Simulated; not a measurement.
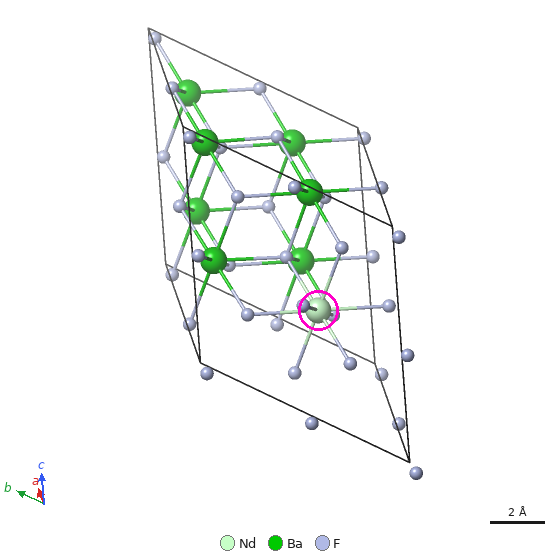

The structure above is drawn in ball-and-stick style and viewed from a general direction. One supercell is framed, with atoms on its boundary repeated. The host is BaF₂, in a cell of 24 sites, and the cell is neutral. A ring marks the defect's site.

What kind of defect was put in?

Answer. Neodymium on a barium site (a substitutional impurity). It is bonded to eight F in a cubic arrangement at about 2.7 Å.

The atoms were relaxed in the host's cell with the program, DFT PBE+U, scalar-relativistic, plane waves, PAW.

Time and hardware: the PBE+U relaxation behind this (24 atoms in its input) took 99 s of wall time on 8 threads of Arm Neoverse V2, with a peak memory of 2.8 GiB. The machine was shared, and the program was a development build.
